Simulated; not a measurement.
**Two runs on Ca3BN3**

System: Ca3BN3 (P4/mmm, 7 atoms in the cell).
Method of the first run: DFT, PBE, plane waves, PAW, no spin polarisation.

The structure derives from an entry of the Crystallography Open Database. Text and figures count atoms from 1; the logs count them from 0 in places.

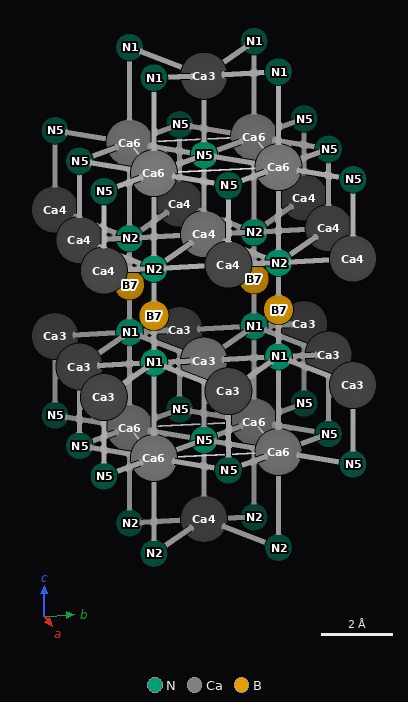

**Figure 1.** The structure as given in the input (ball-and-stick view of the cell of the calculation, seen slightly off an axis; neighbours outside the cell are drawn fainter; atoms are numbered from 1 in the order of the input).

## Input file, the first run
```yaml
crystal:
  lattice:
    - [3.582288, 0.0, 0.0]
    - [0.0, 3.582288, 0.0]
    - [0.0, 0.0, 8.289706]
  atoms:
    - { symbol: "N", position: [0.0, 0.0, 0.3354] }
    - { symbol: "N", position: [0.0, 0.0, 0.6646] }
    - { symbol: Ca, position: [0.5, 0.5, 0.2778] }
    - { symbol: Ca, position: [0.5, 0.5, 0.7222] }
    - { symbol: "N", position: [0.5, 0.5, 0.0] }
    - { symbol: Ca, position: [0.0, 0.0, 0.0] }
    - { symbol: B, position: [0.0, 0.0, 0.5] }
  symmetry: { tolerance: 0.0003 }
kpoints:
  mp_grid: { grid: [5, 5, 2], shift: [0, 0, 0] }
scf:
  occupations: { method: fermi_dirac }
hamiltonian:
  pseudopotentials: { kind: paw }
  xc: pbe
basis:
  ecutwfc: 420
output:
  forces: true
  stress: true
  eigenvalues: true
  write_density: true
  write_potential: true
  elf: true
  volumetric_format: npy
```

Command:
```bash
dft run input.yaml --threads 1 --pin off --max-ram 2560MiB --backend cpu --events-out ev --progress --plain --runs-dir out
```

Hardware: 1 thread of AMD EPYC (Zen 3), 64 GiB of memory available, shared host.

## Output, shortened to warnings, some set-up lines, iterations and results (the first run)
```
Basis set: ecut = 420 eV, 2087 PW (Γ), exchange–correlation on 48×48×120 points (8 copies of the dense FFT grid, shifted against one another)
Symmetry: 16 space group operations
k-points: 12 of 50
Initial density: superposition of atomic densities (neutral atoms: chi_scale 0, normalization atom), corrected by the library's trained network
[...]
SCF iter   1: F=—  HF=-6765.978237 eV  |F-HF|=—  |Δ(HF+E_count)|=         —  Δρ=2.19e-3  dr2=3.26e-3  ethr=1.77e-3  ⟨swp⟩=10.2  Hψ=2014  notcnv=0
SCF iter   2: F=—  HF=-6765.979389 eV  |F-HF|=—  |Δ(HF+E_count)|=   1.15e-3  Δρ=1.14e-3  dr2=8.57e-4  ethr=6.80e-6  ⟨swp⟩=2.2  Hψ=671  notcnv=0
SCF iter   3: F=—  HF=-6765.979800 eV  |F-HF|=—  |Δ(HF+E_count)|=   4.11e-4  Δρ=8.56e-4  dr2=1.02e-3  ethr=1.79e-6  ⟨swp⟩=2.0  Hψ=489  notcnv=0
SCF iter   4: F=—  HF=-6765.979636 eV  |F-HF|=—  |Δ(HF+E_count)|=   1.64e-4  Δρ=1.37e-4  dr2=1.36e-5  ethr=1.79e-6  ⟨swp⟩=2.0  Hψ=487  notcnv=0
SCF iter   5: F=—  HF=-6765.979521 eV  |F-HF|=—  |Δ(HF+E_count)|=   1.15e-4  Δρ=3.88e-5  dr2=1.03e-6  ethr=2.83e-8  ⟨swp⟩=2.0  Hψ=567  notcnv=0
SCF iter   6: F=—  HF=-6765.979522 eV  |F-HF|=—  |Δ(HF+E_count)|=   7.39e-7  Δρ=1.60e-5  dr2=2.27e-7  ethr=2.14e-9  ⟨swp⟩=2.2  Hψ=523  notcnv=0
SCF iter   7: F=-6765.979522 eV  HF=-6765.979522 eV  |F-HF|=3.13e-8  |Δ(HF+E_count)|=   7.52e-8  Δρ=5.22e-6  dr2=4.71e-8  ethr=2.08e-10  ⟨swp⟩=12.8  Hψ=2577  notcnv=0
SCF 1 converged in 7 iterations: F = -6765.979522 eV  dr2 = 4.71e-8
SCF converged after 7 iterations
Free energy (F): -6765.979522 eV
Harris-Foulkes:  -6765.979522 eV  (|F-HF|=3.13e-8)
Internal energy: -6765.974078 eV  (E = F + TS)
E sigma→0 (E₀):  -6765.976800 eV
Entropy (-TS):   -0.005443 eV (-0.778 meV/atom)
Fermi energy:    8.695404 eV
--- Per-component energies (eV) ---
  E_band       = -361.913023
  E_kinetic    = 1274.682724
  E_local      = -2684.470765  (includes V_loc(G=0)·N_el)
  E_nonlocal   = 340.421501
  E_hartree    = 871.912393
  E_xc         = -626.419124
  E_vxc        = -783.641903  (∫ρ·V_xc dr)
  E_paw        = -3034.809598  (= ΣΔE_a)
  E_vpaw       = -252.728365  (= ΣTr[D̂ρ^β])
  E_aug_tail   = 0.000257  (compensation charges beyond the density's cutoff)
  E_ewald      = -2907.291467
  E_smearing   = -0.005443  (= −TS)
  E_closure    = 0.000000  (closes the sum)
  Σ components = -6765.979522   (vs F -6765.979522, Δ=0.00e0)
--- Forces (eV/Å), atoms counted from 1 ---
  atom   1  N      0.00000000     0.00000000     0.39902775
  atom   2  N      0.00000000     0.00000000    -0.39902775
  atom   3  Ca     0.00000000     0.00000000    -0.24607455
  atom   4  Ca     0.00000000     0.00000000     0.24607455
  atom   5  N      0.00000000    -0.00000000     0.00000000
  atom   6  Ca    -0.00000000     0.00000000     0.00000000
  atom   7  B     -0.00000000     0.00000000     0.00000000
  max |Σ_I F_I| component: 1.33e-30 eV/Å
--- Stress (GPa, compression-positive) ---
       -1.456704       0.000000       0.000000
        0.000000      -1.456704       0.000000
        0.000000       0.000000      -4.288137
  P = ⅓ Tr σ = -2.4005 GPa (-24.005 kbar)
```

For the second run the input was changed thus:
```diff
-  mp_grid: { grid: [5, 5, 2], shift: [0, 0, 0] }
+  mp_grid: { grid: [2, 2, 1], shift: [0, 0, 0] }
+magnetization:
+  spin_polarized: false
```

Predict how the results change.

With the same functional and potentials, the second run lies 103.3 meV per atom higher (other lines of the input change too). The pressure goes from −2.40 to −1.35 GPa. The largest force goes from 0.399 to 0.373 eV/Å. The number of SCF iterations is the same. The irreducible k-points go from 12 to 3.

## Output, shortened to warnings, some set-up lines, iterations and results (the second run)
```
Basis set: ecut = 420 eV, 2087 PW (Γ), exchange–correlation on 48×48×120 points (8 copies of the dense FFT grid, shifted against one another)
Symmetry: 16 space group operations
k-points: 3 of 4
Initial density: superposition of atomic densities (neutral atoms: chi_scale 0, normalization atom), corrected by the library's trained network
[...]
SCF iter   1: F=—  HF=-6765.267556 eV  |F-HF|=—  |Δ(HF+E_count)|=         —  Δρ=6.20e-3  dr2=6.23e-2  ethr=1.77e-3  ⟨swp⟩=10.3  Hψ=487  notcnv=0
SCF iter   2: F=—  HF=-6765.256002 eV  |F-HF|=—  |Δ(HF+E_count)|=   1.16e-2  Δρ=2.19e-3  dr2=7.73e-3  ethr=1.30e-4  ⟨swp⟩=2.0  Hψ=137  notcnv=0
SCF iter   3: F=—  HF=-6765.255945 eV  |F-HF|=—  |Δ(HF+E_count)|=   5.64e-5  Δρ=7.83e-4  dr2=7.31e-4  ethr=1.61e-5  ⟨swp⟩=2.0  Hψ=122  notcnv=0
SCF iter   4: F=—  HF=-6765.256271 eV  |F-HF|=—  |Δ(HF+E_count)|=   3.26e-4  Δρ=2.49e-4  dr2=8.97e-5  ethr=1.52e-6  ⟨swp⟩=2.0  Hψ=117  notcnv=0
SCF iter   5: F=—  HF=-6765.256173 eV  |F-HF|=—  |Δ(HF+E_count)|=   9.87e-5  Δρ=5.05e-5  dr2=3.96e-6  ethr=1.87e-7  ⟨swp⟩=2.0  Hψ=124  notcnv=0
SCF iter   6: F=—  HF=-6765.256176 eV  |F-HF|=—  |Δ(HF+E_count)|=   3.28e-6  Δρ=1.18e-5  dr2=1.78e-7  ethr=8.25e-9  ⟨swp⟩=2.0  Hψ=151  notcnv=0
SCF iter   7: F=-6765.256176 eV  HF=-6765.256176 eV  |F-HF|=5.26e-9  |Δ(HF+E_count)|=   1.08e-7  Δρ=2.79e-6  dr2=2.48e-8  ethr=2.08e-10  ⟨swp⟩=11.7  Hψ=593  notcnv=0
SCF 1 converged in 7 iterations: F = -6765.256176 eV  dr2 = 2.48e-8
SCF converged after 7 iterations
Free energy (F): -6765.256176 eV
Harris-Foulkes:  -6765.256176 eV  (|F-HF|=5.26e-9)
Internal energy: -6765.209761 eV  (E = F + TS)
E sigma→0 (E₀):  -6765.232968 eV
Entropy (-TS):   -0.046415 eV (-6.631 meV/atom)
Fermi energy:    8.728555 eV
--- Per-component energies (eV) ---
  E_band       = -359.262950
  E_kinetic    = 1277.075074
  E_local      = -2687.237161  (includes V_loc(G=0)·N_el)
  E_nonlocal   = 340.104397
  E_hartree    = 873.849025
  E_xc         = -626.707308
  E_vxc        = -784.004819  (∫ρ·V_xc dr)
  E_paw        = -3035.002580  (= ΣΔE_a)
  E_vpaw       = -252.895740  (= ΣTr[D̂ρ^β])
  E_aug_tail   = 0.000260  (compensation charges beyond the density's cutoff)
  E_ewald      = -2907.291467
  E_smearing   = -0.046415  (= −TS)
  E_closure    = 0.000000  (closes the sum)
  Σ components = -6765.256176   (vs F -6765.256176, Δ=0.00e0)
--- Forces (eV/Å), atoms counted from 1 ---
  atom   1  N      0.00000000     0.00000000     0.37270820
  atom   2  N      0.00000000     0.00000000    -0.37270820
  atom   3  Ca     0.00000000     0.00000000    -0.14941959
  atom   4  Ca    -0.00000000     0.00000000     0.14941959
  atom   5  N     -0.00000000     0.00000000     0.00000000
  atom   6  Ca     0.00000000     0.00000000     0.00000000
  atom   7  B      0.00000000     0.00000000     0.00000000
  max |Σ_I F_I| component: 5.55e-17 eV/Å
--- Stress (GPa, compression-positive) ---
        0.016502       0.000000       0.000000
        0.000000       0.016502       0.000000
        0.000000       0.000000      -4.070514
  P = ⅓ Tr σ = -1.3458 GPa (-13.458 kbar)
```

## The two runs side by side

| quantity | the first run | the second run |
| --- | --- | --- |
| outcome | converged | converged |
| free energy per atom (eV) | −966.5685 | −966.4652 |
| energy per atom, smearing taken to zero (eV) | −966.5681 | −966.4619 |
| pressure (GPa) | −2.40 | −1.35 |
| largest force (eV/Å) | 0.399 | 0.373 |
| SCF iterations | 7 | 7 |
| irreducible k-points | 12 | 3 |
| plane waves at Γ | 2087 | 2087 |
| wall time (shared host) | 2.2 s | 0.88 s |

For the second run: These settings are looser than, or depart from, a standard set-up, so the numbers are not reference values for this system.
